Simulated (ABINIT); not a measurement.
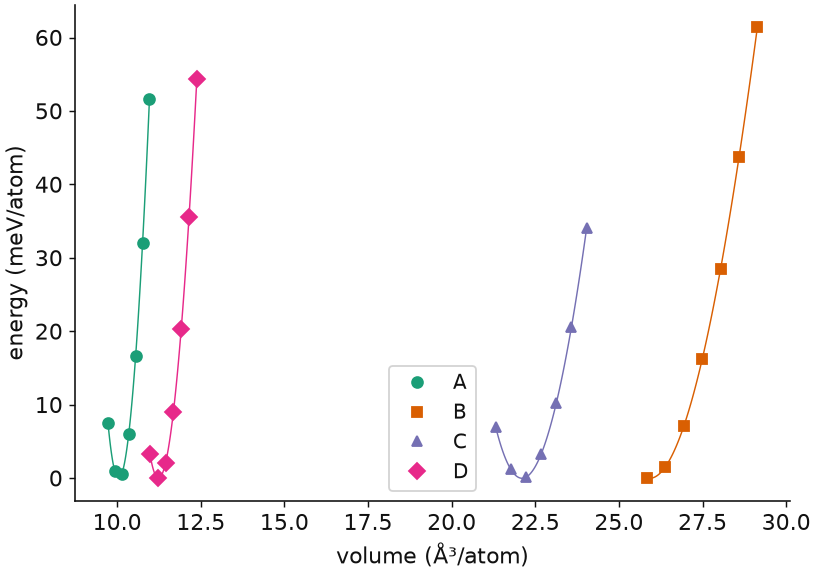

The figure shows the energy against volume, with one curve for each compound, for AlAs, BP, InAs and SiC (all in space group F-43m (No. 216)). The labels are replaced by letters.

Computed with ABINIT 10.8.3: plane-wave DFT, no spin polarisation; energies at scaled volumes of the given cell, shape and fractions fixed, counted from the fit's minimum, third-order Birch-Murnaghan fit. Level: LDA.

```json
{"setting": "occupations", "value": "Fermi–Dirac"}
{"setting": "smearing width", "value": "0.05 eV"}
{"setting": "potentials", "value": "HGH LDA"}
```

### Which letter stands for which compound?

A: SiC; B: InAs; C: AlAs; D: BP.

Note: the fit and the printed pressures may not fully agree, or the minimum may lie near the end of the range (InAs); pressures at fixed basis lie under the slope of the energies; the cutoff is too low for a sound stress, which is left out (SiC, BP).

Timing: 4 timed runs behind this (LDA equation of state; inputs of 2 atoms) needed 21 to 52 s of wall time each, on one thread of AMD EPYC 9R45 (Zen 5) or Arm Neoverse V1. Launch command: `abinit run.abi > log 2>&1`. The hosts were shared with other jobs, which can slow a run.
